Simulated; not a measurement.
**Ni3Se2: density, localisation and related maps**

```xyz
15
Lattice="5.9363 0.0000 0.0000 -2.9681 5.1410 0.0000 0.0000 0.0000 7.1235" Properties=species:S:1:pos:R:3 pbc="T T T"
Ni   -0.7339    1.2712    0.0000
Ni    2.2342    2.9849    2.3745
Ni   -0.7339    4.6985    4.7490
Ni    2.2342    3.8698    0.0000
Ni    2.2342    0.4425    2.3745
Ni   -0.7339    2.1561    4.7490
Ni    1.4678    0.0000    0.0000
Ni    4.4360    1.7136    2.3745
Ni    1.4678    3.4273    4.7490
Se    0.0000    0.0000    1.8527
Se    2.9682    1.7136    4.2271
Se    0.0000    3.4273    6.6016
Se    2.9682    1.7136    0.5219
Se    0.0000    3.4273    2.8963
Se    0.0000    0.0000    5.2708
```

Space group R32; computed without spin polarisation.

All numbers below come from DFT PBEsol, scalar-relativistic, plane waves, PAW.

The density is the valence pseudo-density of a PAW calculation; it isn't the true density close to the nuclei.

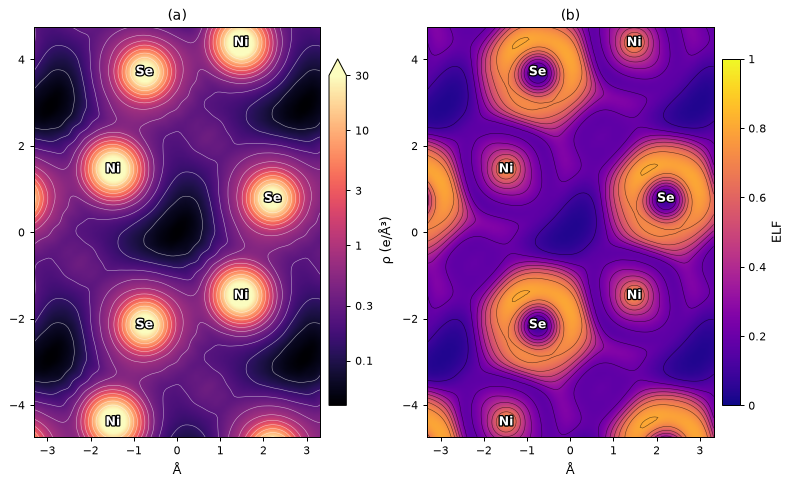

Figure 1. (a) valence electron density; (b) electron localisation function on the (101) plane of the conventional cell.

Read the bonding off the picture.

Atoms in the plane: Ni and Se.
Ni–Se (2.36 Å): the density is about 0.52 e/Å³ at the midpoint; the ELF is about 0.45 at the midpoint.
Between the atoms the lowest density in this plane is 0.04 e/Å³.
The features right at Ni lie inside the PAW spheres, where the map follows smoothed inner orbitals and isn't to be read closely.

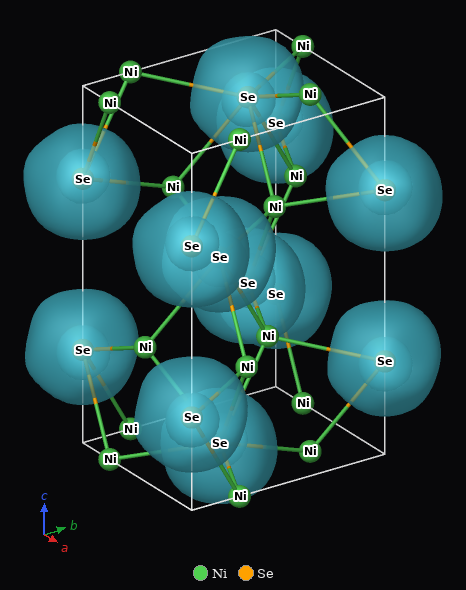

Figure 2. Isosurface of the ELF at 0.6 (cyan), seen slightly off an axis. Core shells and regions of very low density are left out. Sticks mark near contacts.

What do the ELF domains correspond to?

The surface consists of six regions wrapped around Se (the valence shell of each), counted in one cell of 15 atoms. Any copies at cell faces, edges or corners count once. Along the contacts the grid gives the following. Ni–Se (2.34 Å): the ELF is about 0.45 at the midpoint.

Does the calculation give a band gap?

It has no gap at the Fermi level in this calculation; for some compounds with open d or f shells that is a failure of the functional, or of the magnetic order tried, and not a property.

A run of the PBEsol cell relaxation behind this (5 atoms in its input) took 11 min (wall time) on one thread of Arm Neoverse V1, with a peak memory of 0.75 GiB. The command was `dft run input.yaml --threads 1 --pin off --max-ram 2560MiB --backend cpu --events-out ev --progress --plain --runs-dir out`. The host was shared, so the time is rough. The program was a development build.
